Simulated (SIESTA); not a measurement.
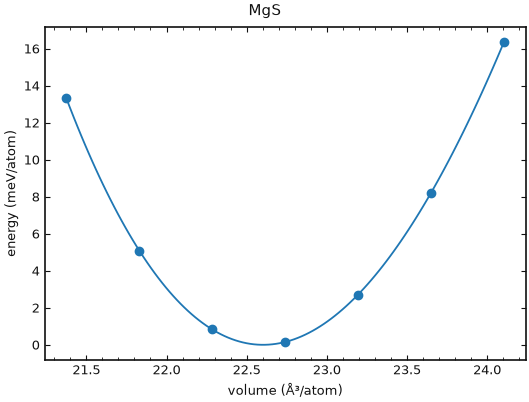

The picture above shows the energy against volume for MgS, space group F-43m (No. 216).

Cell as given: a = 4.007 Å, b = 4.007 Å, c = 4.007 Å, α = 60.00°, β = 60.00°, γ = 60.00°; 2 atoms.

How it was computed, with SIESTA 5.4.2: DFT in numerical atomic orbitals with pseudopotentials, no spin polarisation; energies at scaled volumes of the given cell, shape and fractions fixed, counted from the fit's minimum, third-order Birch-Murnaghan fit. Level: LDA.

- k mesh: 8×8×8
- occupations: Fermi–Dirac
- smearing width: 0.05 eV
- potentials: PseudoDojo 0.4 standard, converted to PSML, two zetas on semicore shells
- program settings: basis DZP, mesh cutoff 800 Ry

This calculation gives: equilibrium volume 22.60 Å³/atom and bulk modulus 58.4 GPa.

Now the level changes from LDA to PBEsol. Predict the effect.

The equilibrium volume rises from 22.60 to 23.24 Å³/atom (+2.8 %) and the bulk modulus falls from 58.4 to 54.9 GPa (−6.0 %).

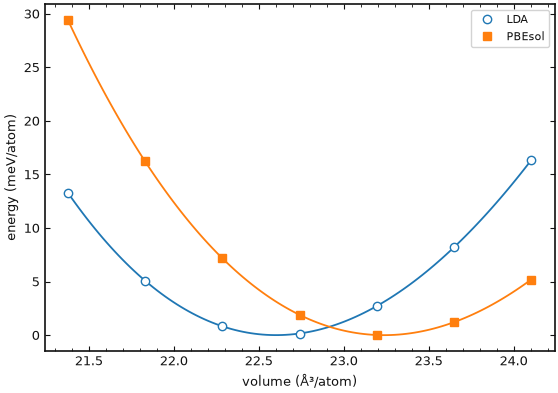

The two results together.

For both, limits of the calculation: mulliken charges mean little with such far-reaching orbitals.

V0 and the bulk modulus come from third-order Birch–Murnaghan fits.

Wall-clock times with 2 atoms in the input: LDA single point (7 runs), 17 to 20 s each; PBEsol single point (7 runs), 20 to 24 s each; LDA equation of state, 2.2 min; PBEsol equation of state, 2.5 min. They ran on one thread of Arm Neoverse V1 or Intel Xeon Platinum 8375C (Ice Lake). This isn't a like-for-like benchmark. The hosts were shared, so the times are rough.
